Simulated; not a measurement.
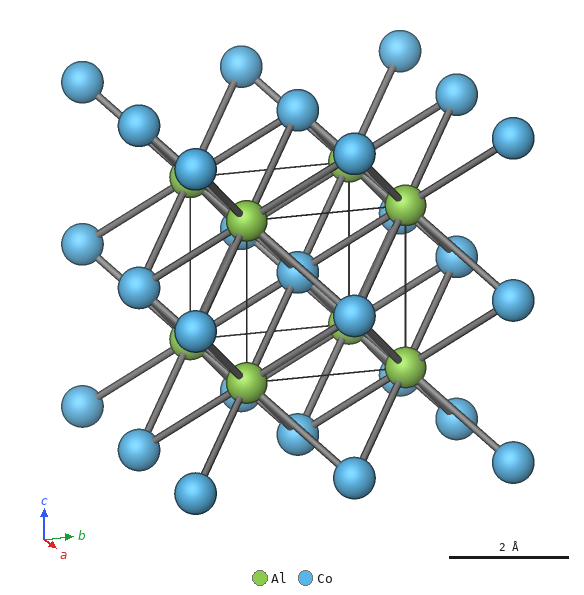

An orthographic ball-and-stick view of the structure, slightly off an axis. The wireframe shows the conventional unit cell. Periodic images bonded to atoms of the box are shown as well.

The box has a = 2.852 Å, b = 2.852 Å, c = 2.852 Å, α = 90.00°, β = 90.00°, γ = 90.00°.

The composition is AlCo.

**Space group?**

Pm-3m (No. 221), with Al on 1a and Co on 1b.

**Which textbook structure type do you recognise?**

Caesium chloride (CsCl, B2) type.

**To which atoms is each Al bonded?**

Each Al has eight Co in a cubic arrangement at about 2.5 Å.

**Describe the bonded network.**

The bonds build a three-dimensional framework.

Origin of the cell: a structure listed in the Materials Project. Earlier steps of the study may have refined or changed the cell and positions. The program was used for an electronic-structure calculation on it.

The PBE single point behind this (8 atoms in its input) needed 57 s of wall time on one thread of Arm Neoverse V1, with a peak memory of 0.66 GiB. The host was shared with other jobs. The program was a development build.
